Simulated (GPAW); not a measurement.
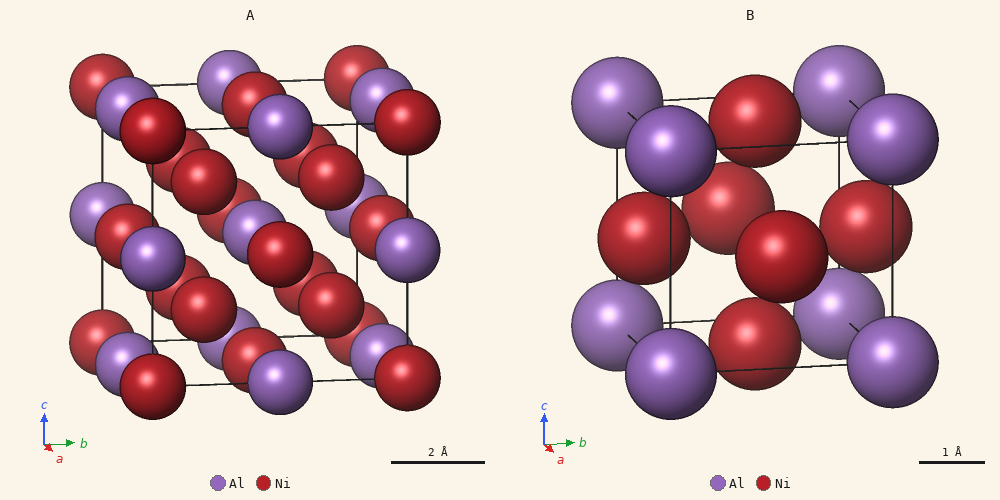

Two structures of AlNi3, each relaxed (cell and atoms) at zero pressure; conventional cells in solid outline, small ones repeated, each panel with its own scale. Alike in all runs: GPAW 26.7.0; functional PBEsol; potentials PAW data sets generated in the run's folder for this functional; cutoff 600 eV; occupations fermi-dirac, width 0.05 eV; collinear spin, ferromagnetic start; no spin-orbit coupling.

Question: Give the type and space group of each panel.

Answer: A: D0₃ (BiF₃ or Fe₃Al type), Fm-3m; B: Cu₃Au (L1₂) type, Pm-3m.

Question: Which of these is lowest in energy, and how far above it do the others lie?

Answer: B, then A (+63 meV/atom), static energies at zero smearing.

Question: Collect the results in a table.

Answer:
| panel | space group | E − E(lowest) (meV/atom) | volume (Å³/atom) | moment (μB/atom) |
| --- | --- | --- | --- | --- |
| B | Pm-3m | 0 | 11.0 | 0.17 |
| A | Fm-3m | 63 | 11.1 | 0.00 |

The starts are database entries or structure types tried for this composition, and the most stable form need not be among them. Each run keeps the magnetic state that it reached from its start.

Caveat: each step starts from the last one's moments, so a moment once lost doesn't come back; the grids may change between steps.

Of two timed runs behind this (PBEsol cell relaxation; inputs of 4 atoms), the shorter took 2 min of wall time and the longer 3.3 min, on one thread of Arm Neoverse V1 or Arm Neoverse V2. The hosts were shared with other jobs.
